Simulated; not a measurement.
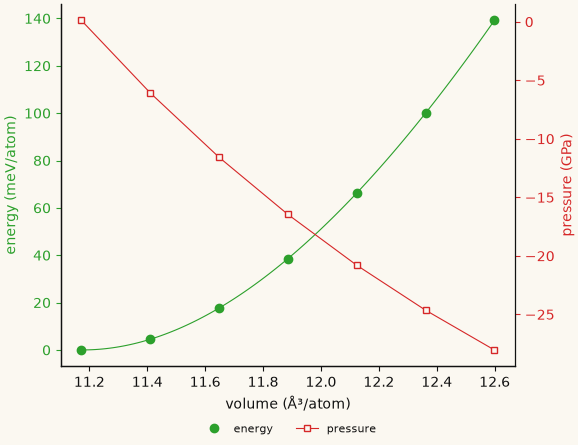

The picture above shows the energy and pressure against volume for RuN, space group F-43m (No. 216).

Cell as given: a = 3.227 Å, b = 3.227 Å, c = 3.227 Å, α = 60.00°, β = 60.00°, γ = 60.00°; 2 atoms.

How it was computed, with an electronic-structure code: all-electron LAPW DFT, no spin polarisation; energies at scaled volumes of the given cell, shape and fractions fixed, counted from the fit's minimum, third-order Birch-Murnaghan fit. Level: LDA.

k mesh 10×10×10; occupations Fermi–Dirac; smearing width 0.05 eV; potentials all electron LAPW, scalar relativistic; program settings basis error eV/atom 0.001.

**What equilibrium volume and bulk modulus follow from the curve?**

A third-order Birch–Murnaghan fit gives V0 = 11.18 Å³/atom, B0 = 308 GPa and B′ = 4.6.

**What does the pressure do across the range?**

It falls from 0.11 GPa at volume 11.17 Å³/atom to −28.04 GPa at 12.60 Å³/atom, and changes sign near 11.18 Å³/atom.

Keep in mind: the fit and the printed pressures may not fully agree, or the minimum may lie near the end of the range.

The LDA equation of state behind this (2 atoms in its input) took 2.4 min (wall time) on one thread of Intel Xeon at 2.7 GHz. The host was shared, so the time is rough. The program was a development build.
